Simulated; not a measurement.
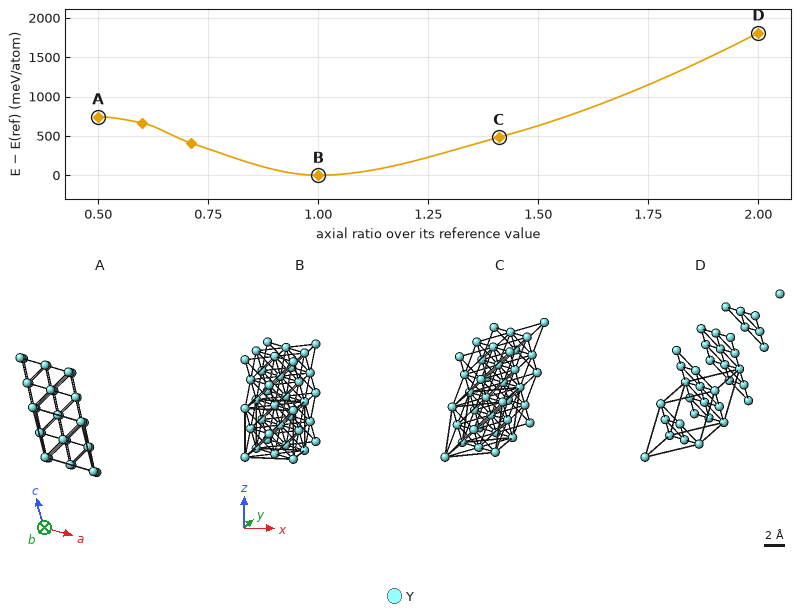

A scan of crystalline Y (Fm-3m): the ratio of the cell's length along [111] to its lengths across, counted as 1 for the reference, is changed at fixed volume (a trigonal path), with the atoms kept at their fractional coordinates. x, y and z are the Cartesian axes of the input. The lettered frames are marked on the plot. The picture is a ball-and-stick view of the conventional cell (4 times the calculation's cell), repeated 1 × 2 × 2 with one cell outlined, seen slightly off an axis. Lengths and directions refer to the drawn axes.

These are results of an electronic-structure code, DFT LDA, scalar-relativistic, plane waves, PAW, not measurements. Settings: plane-wave cutoff 420 eV; k-point mesh 18 × 18 × 18; occupations gaussian; smearing width 0.15 eV; no spin polarisation. Energies (free energies at the smearing named) are counted from the cell as listed in its source, which wasn't relaxed.

Q: Read off the main features of the energy profile.

A: The lowest computed point lies at the relative ratio 1.00 (0 meV/atom). The unrelaxed reference is under a pressure of −1.7 GPa. The distortion takes the space group from Fm-3m to R-3m, except for Pm-3m at 0.50. At the relative ratio 2.00 the cell of the drawing goes a 4.970 → 5.579 Å, b 4.970 → 5.579 Å, c 4.970 → 5.579 Å, α 90.0° → 60.0°, β 90.0° → 60.0°, γ 90.0° → 60.0°.

Time and hardware: 6 of the runs behind this (LDA single point) took 4.9 to 17 s of wall time each (median 16 s), on one thread (processor not recorded). The program was a development build.
